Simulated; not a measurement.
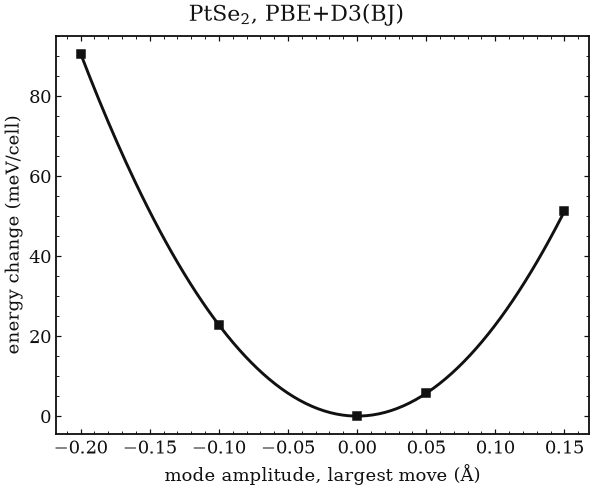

The picture above shows the energy change against mode amplitude for PtSe₂, space group P-3m1 (No. 164).

Starting cell:
```yaml
crystal:
  lattice:
    - [3.77170, 0.00000, 0.00000]
    - [-1.88585, 3.26639, 0.00000]
    - [0.00000, 0.00000, 9.64365]
  atoms:
    - { symbol: Pt, position: [0.00000, 0.00000, 0.00000] }
    - { symbol: Pt, position: [0.00000, 0.00000, 0.50000] }
    - { symbol: Se, position: [0.33333, 0.66667, 0.13277] }
    - { symbol: Se, position: [0.33333, 0.66667, 0.63277] }
    - { symbol: Se, position: [0.66667, 0.33333, 0.36723] }
    - { symbol: Se, position: [0.66667, 0.33333, 0.86723] }
```

Displacement pattern for amplitude 1 (x, y, z for each atom, in the order of the cell):
| atom | x | y | z |
| --- | --- | --- | --- |
| Pt1 | −0.71 | −0.71 | 0.00 |
| Pt2 | 0.71 | 0.71 | 0.00 |
| Se3 | −0.63 | −0.63 | 0.00 |
| Se4 | 0.63 | 0.63 | 0.00 |
| Se5 | 0.63 | 0.63 | 0.00 |
| Se6 | −0.63 | −0.63 | 0.00 |

Method: a normal mode of the cell frozen into a crystal at growing amplitude, by plane-wave density functional theory with PAW datasets, free energies less that of the undisturbed cell; scalar-relativistic. Level: PBE with D3(BJ), no spin polarisation.

wave cutoff 420 eV; k mesh 12×12×6; occupations Gaussian; smearing width 0.15 eV; k shift (0, 0, 0) (mesh steps); start relaxed.

Question: Is the starting structure at a minimum along this coordinate?

Answer: Yes: the energy rises on both sides of the starting structure, which is therefore a minimum along this path.

Run times: 5 of the runs behind this (PBE+D3(BJ) single point; inputs of 6 atoms) took 28 s to 2.4 min of wall time each (median 1.7 min), on 2 threads of Intel Xeon Platinum 8259CL (Skylake/Cascade Lake). Launch command: `dft run input.yaml --threads 2 --pin off --max-ram 5120MiB --backend cpu --events-out ev --progress --plain --runs-dir out`. The hosts were shared, and the program was a development build.
